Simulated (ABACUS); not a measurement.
**Electronic-structure run, with input and output: Cr (part 2 of 3)**

Cr (Im-3m, 1 atom in the cell); Kohn-Sham DFT of a periodic cell, LDA, PseudoDojo NC SR 0.4.1 LDA standard, spin-polarised (ABACUS 3.10.1); cutoff 1360.57 eV, 11×11×11 k-mesh, fermi-dirac of 0.05 eV, collinear spins. The structure derives from a Materials Project entry.

Geometry of the input (Å; fractional positions):
```
2.5711  0.0000  0.0000
-0.8570  2.4241  0.0000
-0.8570  -1.2120  2.0993
Cr 0.0000  0.0000  0.0000
```

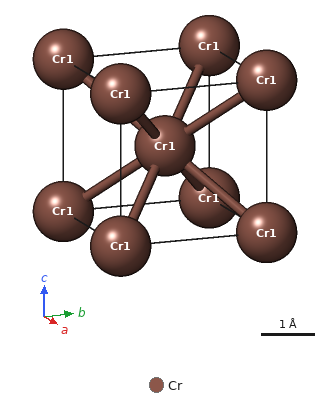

The structure as given in the input (ball-and-stick view of the cell 2 times as large as that of the calculation, set on its symmetry axes, seen slightly off an axis; atoms are numbered from 1 in the order of the input).

### Log, continued
```
----------------------------------------------------------
 E_KohnSham     -177.8411255292      -2419.6526459302
 E_Harris       -177.8698346747      -2420.0432538940
 E_Fermi        1.2227229962         16.6359998237
----------------------------------------------------------

 LCAO ALGORITHM --------------- ION=   1  ELEC=   5--------------------------------
          total magnetism (Bohr mag/cell) = 0.00600219
       absolute magnetism (Bohr mag/cell) = 0.0088353
                        nelec for spin up = 7.003
                      nelec for spin down = 6.997

 Density error is 0.00213744577628
----------------------------------------------------------
     Energy           Rydberg                 eV
----------------------------------------------------------
 E_KohnSham     -177.8411883224      -2419.6535002760
 E_Harris       -177.8479253403      -2419.7451621067
 E_Fermi        1.2212629337         16.6161346548
----------------------------------------------------------

 LCAO ALGORITHM --------------- ION=   1  ELEC=   6--------------------------------
          total magnetism (Bohr mag/cell) = 0.00655439
       absolute magnetism (Bohr mag/cell) = 0.00655918
                        nelec for spin up = 7.00328
                      nelec for spin down = 6.99672

 Density error is 0.000419844569245
----------------------------------------------------------
     Energy           Rydberg                 eV
----------------------------------------------------------
 E_KohnSham     -177.8411908681      -2419.6535349111
 E_Harris       -177.8421599965      -2419.6667205801
 E_Fermi        1.2210389067         16.6130866110
----------------------------------------------------------

 LCAO ALGORITHM --------------- ION=   1  ELEC=   7--------------------------------
          total magnetism (Bohr mag/cell) = 0.00180264
       absolute magnetism (Bohr mag/cell) = 0.00188773
                        nelec for spin up = 7.0009
                      nelec for spin down = 6.9991

 Density error is 0.000212624629474
----------------------------------------------------------
     Energy           Rydberg                 eV
----------------------------------------------------------
 E_KohnSham     -177.8411915662      -2419.6535444095
 E_Harris       -177.8409228661      -2419.6498885570
 E_Fermi        1.2210086549         16.6126750141
----------------------------------------------------------

 LCAO ALGORITHM --------------- ION=   1  ELEC=   8--------------------------------
          total magnetism (Bohr mag/cell) = 0.000590801
       absolute magnetism (Bohr mag/cell) = 0.00059696
                        nelec for spin up = 7.0003
                      nelec for spin down = 6.9997

 Density error is 0.000103918100167
----------------------------------------------------------
     Energy           Rydberg                 eV
----------------------------------------------------------
 E_KohnSham     -177.8411915829      -2419.6535446371
 E_Harris       -177.8412363772      -2419.6541540947
 E_Fermi        1.2210106845         16.6127026283
----------------------------------------------------------

 LCAO ALGORITHM --------------- ION=   1  ELEC=   9--------------------------------
          total magnetism (Bohr mag/cell) = -0.000548942
       absolute magnetism (Bohr mag/cell) = 0.000566233
                        nelec for spin up = 6.99973
                      nelec for spin down = 7.00027

 Density error is 2.67846109661e-05
----------------------------------------------------------
     Energy           Rydberg                 eV
----------------------------------------------------------
 E_KohnSham     -177.8411916248      -2419.6535452078
 E_Harris       -177.8413346797      -2419.6554915685
 E_Fermi        1.2210056526         16.6126341662
----------------------------------------------------------

 LCAO ALGORITHM --------------- ION=   1  ELEC=  10--------------------------------
          total magnetism (Bohr mag/cell) = -0.00023257
       absolute magnetism (Bohr mag/cell) = 0.000233587
                        nelec for spin up = 6.99988
                      nelec for spin down = 7.00012

 Density error is 1.10581522905e-05
----------------------------------------------------------
     Energy           Rydberg                 eV
----------------------------------------------------------
 E_KohnSham     -177.8411916278      -2419.6535452474
 E_Harris       -177.8412259828      -2419.6540126720
 E_Fermi        1.2210029945         16.6125979997
----------------------------------------------------------

 LCAO ALGORITHM --------------- ION=   1  ELEC=  11--------------------------------
          total magnetism (Bohr mag/cell) = -1.75867e-05
       absolute magnetism (Bohr mag/cell) = 1.76699e-05
                        nelec for spin up = 6.99999
                      nelec for spin down = 7.00001

 Density error is 1.17749848349e-06
----------------------------------------------------------
     Energy           Rydberg                 eV
----------------------------------------------------------
 E_KohnSham     -177.8411916291      -2419.6535452660
 E_Harris       -177.8411874809      -2419.6534888269
 E_Fermi        1.2210022758         16.6125882225
----------------------------------------------------------

 LCAO ALGORITHM --------------- ION=   1  ELEC=  12--------------------------------
          total magnetism (Bohr mag/cell) = -2.25287e-07
       absolute magnetism (Bohr mag/cell) = 4.49477e-07
                        nelec for spin up = 7
                      nelec for spin down = 7

 Density error is 3.49814655913e-07
----------------------------------------------------------
     Energy           Rydberg                 eV
----------------------------------------------------------
 E_KohnSham     -177.8411916292      -2419.6535452668
 E_Harris       -177.8411909797      -2419.6535364302
 E_Fermi        1.2210023898         16.6125897723
----------------------------------------------------------

 LCAO ALGORITHM --------------- ION=   1  ELEC=  13--------------------------------
          total magnetism (Bohr mag/cell) = -6.49685e-08
       absolute magnetism (Bohr mag/cell) = 6.49685e-08
                        nelec for spin up = 7
                      nelec for spin down = 7

 Density error is 1.72585033726e-07
----------------------------------------------------------
     Energy           Rydberg                 eV
----------------------------------------------------------
 E_KohnSham     -177.8411916291      -2419.6535452661
 E_Harris       -177.8411919717      -2419.6535499268
 E_Fermi        1.2210024250         16.6125902514
----------------------------------------------------------

 LCAO ALGORITHM --------------- ION=   1  ELEC=  14--------------------------------
          total magnetism (Bohr mag/cell) = 1.29681e-07
       absolute magnetism (Bohr mag/cell) = 1.29681e-07
                        nelec for spin up = 7
                      nelec for spin down = 7

 Density error is 2.9238237703e-08
----------------------------------------------------------
     Energy           Rydberg                 eV
----------------------------------------------------------
 E_KohnSham     -177.8411916291      -2419.6535452654
 E_KS(sigma->0) -177.8407943796      -2419.6481404089
 E_Harris       -177.8411913167      -2419.6535410154
 E_band         -13.2284136200       -179.9818007325
 E_one_elec     -62.8224712910       -854.7435719989
 E_Hartree      38.0634103695        517.8792663371
 E_xc           -25.9444283157       -352.9920564461
 E_Ewald        -127.1369078929      -1729.7863734445
 E_entropy(-TS) -0.0007944990        -0.0108097130
 E_descf        0.0000000000         0.0000000000
 E_exx          0.0000000000         0.0000000000
 E_Fermi        1.2210024319         16.6125903464
----------------------------------------------------------

 charge density convergence is achieved
 final etot is -2419.6535453 eV
 EFERMI = 16.612590346 eV

 STATE ENERGY(eV) AND OCCUPATIONS    NSPIN == 2
SPIN UP :
 1/56 kpoint (Cartesian) = 0.0000 0.0000 0.0000 (382 pws)
       1       -54.6916    0.000751315
       2       -25.9764    0.000751315
       3       -25.9764    0.000751315
       4       -25.9764    0.000751315
       5        9.23318    0.000751315
       6        15.8564    0.000751315
       7        15.8564    0.000751315
       8        15.8564    0.000751315
       9        17.5662    3.91315e-12
      10        17.5662    3.91315e-12
      11        38.3521        0.00000
      12        38.3521        0.00000
      13        38.3521        0.00000
      14        47.9932        0.00000
      15        47.9932        0.00000
      16        47.9932        0.00000
      17        48.6231        0.00000
      18        48.6231        0.00000
      19        48.6231        0.00000

 2/56 kpoint (Cartesian) = -0.035357 0.025002 0.0000 (382 pws)
       1       -54.6812     0.00901578
       2       -26.0280     0.00901578
       3       -25.9927     0.00901578
       4       -25.9765     0.00901578
       5        9.55803     0.00901578
       6        15.7408     0.00901578
       7        15.8330     0.00901578
       8        16.0651     0.00901562
       9        17.4459    5.21223e-10
      10        17.5711    4.26424e-11
      11        37.4266        0.00000
      12        38.2599        0.00000
      13        38.4903        0.00000
      14        44.8761        0.00000
      15        44.8963        0.00000
      16        45.7046        0.00000
      17        49.1256        0.00000
      18        50.5066        0.00000
      19        51.8252        0.00000

 3/56 kpoint (Cartesian) = -0.070715 0.050003 0.0000 (380 pws)
       1       -54.6534     0.00901578
       2       -26.1655     0.00901578
       3       -26.0366     0.00901578
       4       -25.9770     0.00901578
       5        10.4642     0.00901578
       6        15.4416     0.00901578
       7        15.6967     0.00901578
       8        16.6539     0.00274665
       9        17.2800    1.43846e-08
      10        17.5981    2.48352e-11
      11        34.6230        0.00000
      12        37.2348        0.00000
      13        38.8210        0.00000
      14        41.7820        0.00000
      15        43.5301        0.00000
      16        44.4202        0.00000
      17        50.5432        0.00000
      18        50.7551        0.00000
      19        55.2118        0.00000

 4/56 kpoint (Cartesian) = -0.10607 0.075005 0.0000 (378 pws)
       1       -54.6167     0.00901578
       2       -26.3429     0.00901578
       3       -26.0937     0.00901578
       4       -25.9776     0.00901578
       5        11.6775     0.00901578
       6        15.0713     0.00901578
       7        15.5566     0.00901578
       8        17.3211    6.32601e-09
       9        17.5029    1.66731e-10
      10        17.6621    6.90238e-12
      11        31.1616        0.00000
      12        35.3610        0.00000
      13        39.0733        0.00000
      14        39.1921        0.00000
      15        43.3295        0.00000
      16        46.2040        0.00000
      17        49.8096        0.00000
      18        53.7223        0.00000
      19        58.4712        0.00000

 5/56 kpoint (Cartesian) = -0.14143 0.10001 0.0000 (378 pws)
       1       -54.5829     0.00901578
       2       -26.5033     0.00901578
       3       -26.1460     0.00901578
       4       -25.9783     0.00901578
       5        12.5349     0.00901578
       6        14.7503     0.00901578
       7        16.0902     0.00901552
       8        17.4851    2.38002e-10
       9        17.7498    1.19581e-12
      10        18.3876    3.44908e-18
      11        27.8761        0.00000
      12        33.8241        0.00000
      13        36.9635        0.00000
      14        39.5032        0.00000
      15        43.2248        0.00000
      16        48.5979        0.00000
      17        49.9868        0.00000
      18        57.8961        0.00000
      19        61.6076        0.00000

 6/56 kpoint (Cartesian) = -0.17679 0.12501 0.0000 (378 pws)
       1       -54.5627     0.00901578
       2       -26.5975     0.00901578
       3       -26.1769     0.00901578
       4       -25.9787     0.00901578
       5        12.7277     0.00901578
       6        14.5676     0.00901578
       7        17.2407    3.15419e-08
       8        17.5956    2.60771e-11
       9        17.8163    3.16217e-13
      10        18.9786    2.53490e-23
      11        25.5237    3.58126e-80
      12        33.0059        0.00000
      13        35.7612        0.00000
      14        39.6874        0.00000
      15        43.0959        0.00000
      16        47.6870        0.00000
      17        54.0578        0.00000
      18        61.6592        0.00000
      19        63.9515        0.00000

[... levels at 106 further k points ...]

-------------------------------------------------
 Total Magnetism (uB)
-------------------------------------------------
                        Cr1         0.0000001297
-------------------------------------------------

 correction force for each atom along direction 1 is 1.09946e-14
 correction force for each atom along direction 2 is 2.38062e-14
 correction force for each atom along direction 3 is 2.55412e-14
------------------------------------------------------------------------------------------
 TOTAL-FORCE (eV/Angstrom)
------------------------------------------------------------------------------------------
                       Cr1         0.0000000000         0.0000000000         0.0000000000
------------------------------------------------------------------------------------------

----------------------------------------------------------------
 TOTAL-STRESS (KBAR)
----------------------------------------------------------------
      -374.5501651641         0.0000000309         0.0000000535
         0.0000000309      -374.5501651400         0.0000000714
         0.0000000535         0.0000000714      -374.5501650460
----------------------------------------------------------------
 TOTAL-PRESSURE: -374.550165 KBAR

 --------------------------------------------
 !FINAL_ETOT_IS -2419.6535452654270557 eV
 --------------------------------------------
```

### Standard output
```
ABACUS v3.10.1,Local thread limit: 192

               Atomic-orbital Based Ab-initio Computation at UStc

 dft_functional readin is: pz
 dft_functional in pseudopot file is: SLAPWNOGXNOGC
 Please make sure this is what you need

%%%%%%%%%%%%%%%%%%%%%%%%%%%%%%%%%%%%%%%%%%%%%%%%%%%%%%%%%%%%%%%%%%%%%%%%%%%%%%%%%%%%%%%%%%%%%%%%%%%%%%%%%
 Warning: the number of valence electrons in pseudopotential > 6 for Cr: [Ar] 3d5 4s1
 Pseudopotentials with additional electrons can yield (more) accurate outcomes, but may be less efficient.
 If you're confident that your chosen pseudopotential is appropriate, you can safely ignore this warning.
%%%%%%%%%%%%%%%%%%%%%%%%%%%%%%%%%%%%%%%%%%%%%%%%%%%%%%%%%%%%%%%%%%%%%%%%%%%%%%%%%%%%%%%%%%%%%%%%%%%%%%%%%

 UNIFORM GRID DIM        : 32 * 32 * 32
 UNIFORM GRID DIM(BIG)   : 8 * 8 * 8
 ---------------------------------------------------------
 Self-consistent calculations for electrons
 ---------------------------------------------------------
 SPIN    KPOINTS         PROCESSORS  THREADS     NBASE
 2       112             4           4           26
 ---------------------------------------------------------
 Use Systematically Improvable Atomic bases
 ---------------------------------------------------------
 ELEMENT ORBITALS        NBASE       NATOM       XC
 Cr      3s2p2d1f-7au    26          1
 ---------------------------------------------------------
 Initial plane wave basis and FFT box
 ---------------------------------------------------------
 -------------------------------------------
 SELF-CONSISTENT :
 -------------------------------------------
 START CHARGE      : atomic
 ITER      TMAG       AMAG        ETOT/eV          EDIFF/eV         DRHO
 GE1      8.28e-01   8.52e-01  -2.41801357e+03   0.00000000e+00   1.9433e-01
 GE2     -1.50e-01   1.50e-01  -2.41964983e+03  -1.63625373e+00   4.4107e-02
 GE3     -4.71e-02   5.46e-02  -2.41965719e+03  -7.36348739e-03   2.2483e-02
 GE4     -2.48e-02   2.48e-02  -2.41965265e+03   4.54288907e-03   1.3226e-02
 GE5      6.00e-03   8.84e-03  -2.41965350e+03  -8.54345764e-04   2.1374e-03
 GE6      6.55e-03   6.56e-03  -2.41965353e+03  -3.46351507e-05   4.1984e-04
 GE7      1.80e-03   1.89e-03  -2.41965354e+03  -9.49835581e-06   2.1262e-04
 GE8      5.91e-04   5.97e-04  -2.41965354e+03  -2.27601848e-07   1.0392e-04
 GE9     -5.49e-04   5.66e-04  -2.41965355e+03  -5.70719043e-07   2.6785e-05
 GE10    -2.33e-04   2.34e-04  -2.41965355e+03  -3.96383960e-08   1.1058e-05
 GE11    -1.76e-05   1.77e-05  -2.41965355e+03  -1.85626255e-08   1.1775e-06
 GE12    -2.25e-07   4.49e-07  -2.41965355e+03  -8.24438420e-10   3.4981e-07
 GE13    -6.50e-08   6.50e-08  -2.41965355e+03   6.98375134e-10   1.7259e-07
 GE14     1.30e-07   1.30e-07  -2.41965355e+03   6.77880183e-10   2.9238e-08
----------------------------------------------------------------
 TOTAL-STRESS (KBAR)
----------------------------------------------------------------
      -374.5501651641         0.0000000309         0.0000000535
         0.0000000309      -374.5501651400         0.0000000714
         0.0000000535         0.0000000714      -374.5501650460
----------------------------------------------------------------
 TOTAL-PRESSURE: -374.550165 KBAR
```

### File mulliken.txt
```
 0
CALCULATE THE MULLIkEN ANALYSIS FOR EACH ATOM
 Total charge of spin 1:	7
 Total charge of spin 2:	7
 Total charge:	14
Decomposed Mulliken populations
0                             Zeta of Cr              Spin 1              Spin 2                 Sum                Diff
s                                      0              0.9907              0.9907              1.9815             -0.0000
s                                      1              0.3204              0.3204              0.6408              0.0000
s                                      2             -0.0002             -0.0002             -0.0004             -0.0000
SUM OVER M+Zeta                                       1.3109              1.3109              2.6218              0.0000

pz                                     0              0.9930              0.9930              1.9861             -0.0000
px                                     0              0.9958              0.9958              1.9916             -0.0000
py                                     0              0.9946              0.9946              1.9893             -0.0000
SUM OVER M                                            2.9835              2.9835              5.9669             -0.0000
pz                                     1              0.0488              0.0488              0.0976              0.0000
px                                     1              0.1481              0.1481              0.2961              0.0000
py                                     1              0.0782              0.0782              0.1565              0.0000
SUM OVER M                                            0.2751              0.2751              0.5502              0.0000
SUM OVER M+Zeta                                       3.2585              3.2585              6.5171              0.0000
```
